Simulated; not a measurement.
Single-point calculation, with input and output: Si₂N₂O

The run: single-point calculation of Si₂N₂O (Cmc2₁, 10 atoms in the cell). Method and program: DFT PBE, scalar-relativistic, plane waves, PAW, no spin polarisation.

The structure derives from an entry of the Crystallography Open Database. Figures and captions count atoms from 1; the log counts them from 0 in places.

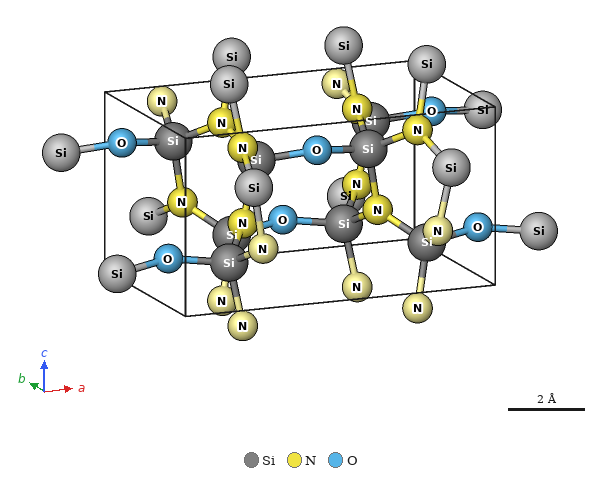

*The input geometry (ball-and-stick view of the cell 2 times as large as that of the calculation, set on its symmetry axes, seen slightly off an axis; neighbours outside the cell are drawn fainter). An atom can appear more than once, as a periodic image.*

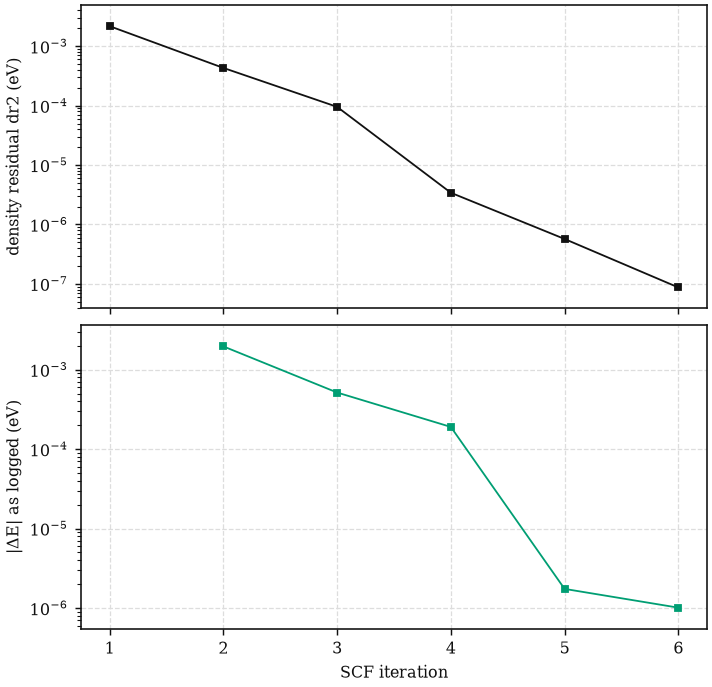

*Convergence of the self-consistent field: density residual dr2 and size of the energy change against the SCF iteration.*

The residual falls at every step.

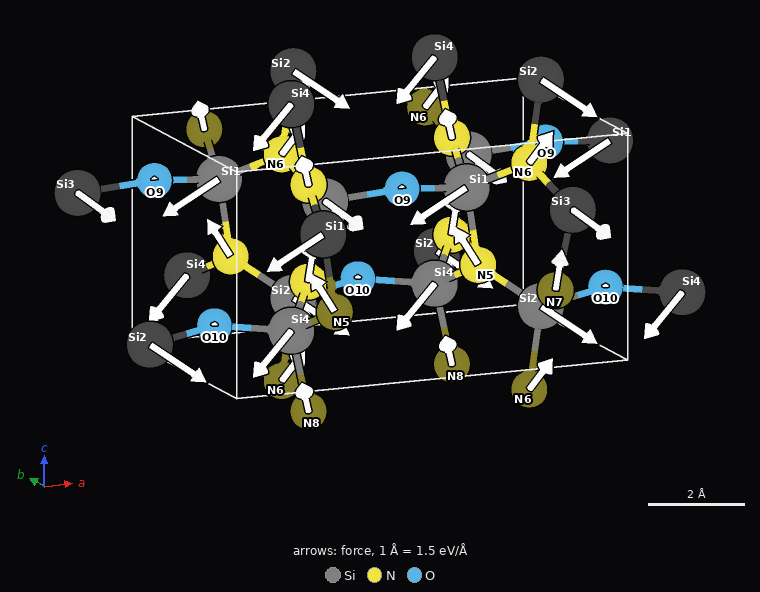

*Forces on the atoms as white arrows (ball-and-stick view of the cell 2 times as large as that of the calculation, set on its symmetry axes, seen slightly off an axis; neighbours outside the cell are drawn fainter; atoms are numbered from 1 in the order of the input).*

The largest act on all 4 Si atoms (2.23 eV/Å); all 4 N atoms (1.48 eV/Å). The geometry is not a stationary point of this energy.

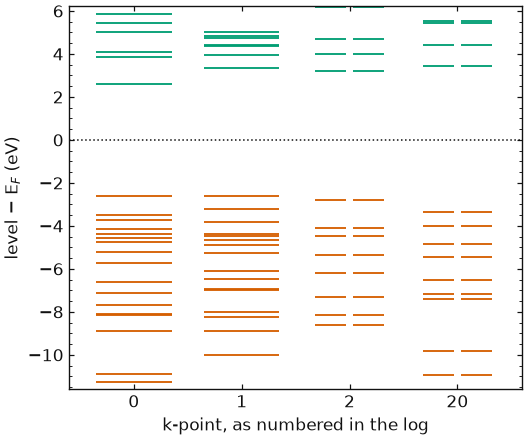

*Kohn–Sham levels near the Fermi level (dotted) at the few k-points that the log prints; levels within 0.02 eV of each other stand side by side.*

Among these points the highest filled and lowest empty levels are 5.19 eV apart, which is the gap on the mesh.

The input and output of the run follow.

**Input**
```yaml
crystal:
  lattice:
    - [4.4345, -2.7465, 0.0]
    - [4.4345, 2.7465, 0.0]
    - [0.0, 0.0, 4.849]
  atoms:
    - { symbol: Si, position: [0.0278, 0.3338, 0.269] }
    - { symbol: Si, position: [0.9722, 0.6662, 0.769] }
    - { symbol: Si, position: [0.6662, 0.9722, 0.269] }
    - { symbol: Si, position: [0.3338, 0.0278, 0.769] }
    - { symbol: "N", position: [0.0913, 0.3441, 0.624] }
    - { symbol: "N", position: [0.9087, 0.6559, 0.124] }
    - { symbol: "N", position: [0.6559, 0.9087, 0.624] }
    - { symbol: "N", position: [0.3441, 0.0913, 0.124] }
    - { symbol: O, position: [0.7875, 0.2125, 0.23] }
    - { symbol: O, position: [0.2125, 0.7875, 0.73] }
basis:
  ecutwfc: 420
kpoints:
  mp_grid: { grid: [4, 4, 4] }
hamiltonian:
  xc: pbe
scf:
  occupations: { method: gaussian, width: 0.1 }
output:
  forces: true
  stress: true
  eigenvalues: true
```

Launched with:
```bash
dft run input.yaml --threads 4 --pin off --max-ram 9216MiB --backend cpu --events-out ev --progress --plain --runs-dir out
```

**Output**
```
Engine: dft, x86_64-unknown-linux-gnu
Pseudopotentials: kind: paw
Pseudopotential: Si, paw, valence charge 4, recommended cutoff 420 eV (normal), Si.paw
Pseudopotential: N, paw, valence charge 5, recommended cutoff 420 eV (normal), N.paw
Pseudopotential: O, paw, valence charge 6, recommended cutoff 420 eV (normal), O.paw
Functional definition: PBE
  parameter kappa = 0.804
  parameter beta = 0.06672455060314922
  exchange = pbe_x(kappa = kappa, mu = beta*pi^2/3)
  correlation = pbe_c(beta = beta)
Crystal: 10 atoms, lattice volume = 118.115 Å³
Basis set: ecut = 420 eV, 2291 PW (Γ), exchange–correlation on 72×72×72 points (8 copies of the dense FFT grid, shifted against one another)
Bands: 34, of which v1, the nominal top of the filled ones, is band 24 counted from 1 (23 counted from 0)
Symmetry: 4 space group operations
Space group: Cmc21 (ITA 36), of the structure as read, at distance tolerance 4.9e-5 Å
k-points: 21 of 64 (time reversal used)
Non-local potential: Si, projectors of the file, l = 0: 2, l = 1: 2, l = 2: 2
Non-local potential: N, projectors of the file, l = 0: 2, l = 1: 2, l = 2: 1
Non-local potential: O, projectors of the file, l = 0: 2, l = 1: 2, l = 2: 1
PAW form: soft (Blöchl's): semilocal exchange-correlation on the pseudo side does not see the compensation charge
PAW one-centre angular grid: Si, 110 points (default); XC on 64 Gauss nodes
PAW one-centre angular grid: N, 110 points (default); XC on 64 Gauss nodes
PAW one-centre angular grid: O, 110 points (default); XC on 64 Gauss nodes
Initial density: superposition of atomic densities (neutral atoms: chi_scale 0, normalization atom), corrected by the library's trained network
Initial wavefunctions: pseudopotential atomic-orbital guess
Functional: x = pbe(κ = 0.804, μ = 0.2195149727645171), c = pbe(β = 0.06672455060314922)
SCF iter   1: F=—  HF=-5224.965189 eV  |F-HF|=—  |Δ(HF+E_count)|=         —  Δρ=1.92e-3  dr2=2.18e-3  ethr=1.77e-3  ⟨swp⟩=6.9  Hψ=3940  notcnv=0  defer=1
preconditioner: auto → Resta (q_TF=auto, 2.348 Å⁻¹)  ε∞=3.5  [insulator: Δε(μ)=5.187 eV  Ē_g=15.076 eV  σ=0.100 eV  W_gap=1.00  n_scr=22 (ndim 8)  ℏωp=23.7 eV  f_vac=0.097  D(μ)=0.00/eV (n_scr^D=0)  ε∞_Penn≈3.5]
SCF iter   2: F=—  HF=-5224.967147 eV  |F-HF|=—  |Δ(HF+E_count)|=   1.96e-3  Δρ=9.99e-4  dr2=4.32e-4  ethr=4.55e-6  ⟨swp⟩=2.0  Hψ=1390  notcnv=0  defer=1
SCF iter   3: F=—  HF=-5224.967662 eV  |F-HF|=—  |Δ(HF+E_count)|=   5.15e-4  Δρ=4.16e-4  dr2=9.55e-5  ethr=8.99e-7  ⟨swp⟩=3.0  Hψ=1261  notcnv=0
automatic band count: iteration 3 solves 33 bands in place of 34: the levels show a gap, and the empty bands left out lie too high to hold charge; the band table lists the bands solved (type scf.n_extra_bands for more)
SCF iter   4: F=—  HF=-5224.967851 eV  |F-HF|=—  |Δ(HF+E_count)|=   1.90e-4  Δρ=6.71e-5  dr2=3.42e-6  ethr=1.99e-7  ⟨swp⟩=2.0  Hψ=1148  notcnv=0
SCF iter   5: F=—  HF=-5224.967853 eV  |F-HF|=—  |Δ(HF+E_count)|=   1.74e-6  Δρ=2.56e-5  dr2=5.70e-7  ethr=7.12e-9  ⟨swp⟩=2.0  Hψ=1145  notcnv=0
SCF iter   6: F=-5224.967854 eV  HF=-5224.967854 eV  |F-HF|=1.44e-7  |Δ(HF+E_count)|=   1.01e-6  Δρ=8.67e-6  dr2=8.71e-8  ethr=2.08e-10  ⟨swp⟩=10.1  Hψ=3543  notcnv=0
SCF 1 converged in 6 iterations: F = -5224.967854 eV  dr2 = 8.71e-8
  greatest PAW one-centre occupation: 0.861 electrons in one spin orbital (limit 2), on the O atom at site 9 (counted from 0), in its partial waves of l = 0
SCF converged after 6 iterations
Free energy (F): -5224.967854 eV
Harris-Foulkes:  -5224.967854 eV  (|F-HF|=1.44e-7)
Internal energy: -5224.967854 eV  (E = F + TS)
E sigma→0 (E₀):  -5224.967854 eV
Fermi energy:    8.046286 eV
--- Per-component energies (eV) ---
  E_band       = -79.490615
  E_kinetic    = 1081.831170
  E_local      = -2260.931593  (includes V_loc(G=0)·N_el)
  E_nonlocal   = 376.228502
  E_hartree    = 790.853325
  E_xc         = -618.641640
  E_vxc        = -694.182014  (∫ρ·V_xc dr)
  E_paw        = -2881.984393  (= ΣΔE_a)
  E_vpaw       = -164.156589  (= ΣTr[D̂ρ^β])
  E_aug_tail   = 0.005551  (compensation charges beyond the density's cutoff)
  E_ewald      = -1712.328775
  E_smearing   = -0.000000  (= −TS)
  E_closure    = 0.000000  (closes the sum)
  Σ components = -5224.967854   (vs F -5224.967854, Δ=0.00e0)
--- Forces (eV/Å), atoms counted from 1 ---
  atom   1  Si    -1.68514673    -0.74443194     1.25873308
  atom   2  Si     1.68514673     0.74443194     1.25873308
  atom   3  Si     1.68514673    -0.74443194     1.25873308
  atom   4  Si    -1.68514673     0.74443194     1.25873308
  atom   5  N     -0.54327071    -0.72234774    -1.17528697
  atom   6  N      0.54327071     0.72234774    -1.17528697
  atom   7  N      0.54327071    -0.72234774    -1.17528697
  atom   8  N     -0.54327071     0.72234774    -1.17528697
  atom   9  O      0.00000000    -0.02461326    -0.16691037
  atom  10  O      0.00000000     0.02461326    -0.16691037
  max |Σ_I F_I| component: 3.63e-5 eV/Å
--- Stress (GPa, compression-positive) ---
        3.392305       0.000000       0.000000
        0.000000      11.359304       0.000000
        0.000000       0.000000       4.245641
  P = ⅓ Tr σ = 6.3324 GPa (63.324 kbar)
--- Band table (eV; the first three rows and the last of 21) ---
  k-point 0: bands = ["-13.6290", "-13.0363", "-10.8523", "-9.1322", "-9.0986", "-8.9832", "-3.6285", "-3.2370", "-2.8697", "-0.8689", "-0.1151", "-0.0771", "0.3718", "0.9420", "1.4422", "2.3057", "2.8390", "3.2812", "3.4683", "3.6796", "3.9169", "4.3159", "4.5638", "5.4495", "10.6431", "11.8993", "12.1260", "13.0619", "13.4624", "13.9204", "14.2984", "14.3002", "14.3232"]
  k-point 1: bands = ["-13.5263", "-13.1057", "-10.6919", "-9.4352", "-9.0723", "-9.0479", "-3.8999", "-3.6960", "-1.9625", "-0.8587", "-0.1984", "0.0193", "1.0477", "1.1173", "1.5585", "1.9272", "2.8035", "3.1525", "3.3922", "3.5534", "3.6470", "4.2114", "4.8179", "5.4242", "11.3864", "11.9933", "12.3938", "12.4496", "12.7794", "12.8908", "13.0434", "14.6545", "14.9344"]
  k-point 2: bands = ["-13.2989", "-13.2989", "-10.1915", "-10.1915", "-9.0018", "-9.0018", "-4.1102", "-4.1102", "-0.5717", "-0.5717", "-0.1170", "-0.1170", "0.7287", "0.7287", "1.8731", "1.8731", "2.6982", "2.6982", "3.5556", "3.5556", "3.9435", "3.9435", "5.2525", "5.2525", "11.2532", "11.2532", "12.0628", "12.0628", "12.7486", "12.7486", "14.2363", "14.2363", "14.8235"]
  k-point 20: bands = ["-13.1308", "-13.1308", "-10.6405", "-10.6405", "-8.9962", "-8.9962", "-2.8944", "-2.8944", "-1.7545", "-1.7545", "0.6606", "0.6606", "0.8613", "0.8613", "1.5331", "1.5331", "2.5893", "2.5893", "3.2213", "3.2213", "4.0262", "4.0262", "4.7004", "4.7004", "11.5047", "11.5047", "12.4603", "12.4603", "13.4738", "13.4738", "13.5951", "13.5951", "15.7007"]
```

**Summary**

```json
{"quantity": "outcome", "value": "converged"}
{"quantity": "space group (tolerance 0.01 Å)", "value": "Cmc2₁ (36)"}
{"quantity": "electrons treated", "value": "48"}
{"quantity": "free energy", "value": "−5224.9679 eV"}
{"quantity": "Fermi energy", "value": "8.046 eV"}
{"quantity": "gap on the k-point mesh", "value": "5.19 eV"}
{"quantity": "pressure", "value": "6.33 GPa"}
{"quantity": "largest force (length of the vector)", "value": "2.231 eV/Å"}
{"quantity": "hardware", "value": "4 threads of AMD EPYC (Zen 5), 32 GiB of memory available, shared host"}
{"quantity": "wall time", "value": "0.63 s (CPU time 2.2 s)"}
{"quantity": "peak memory", "value": "0.42 GiB"}
```
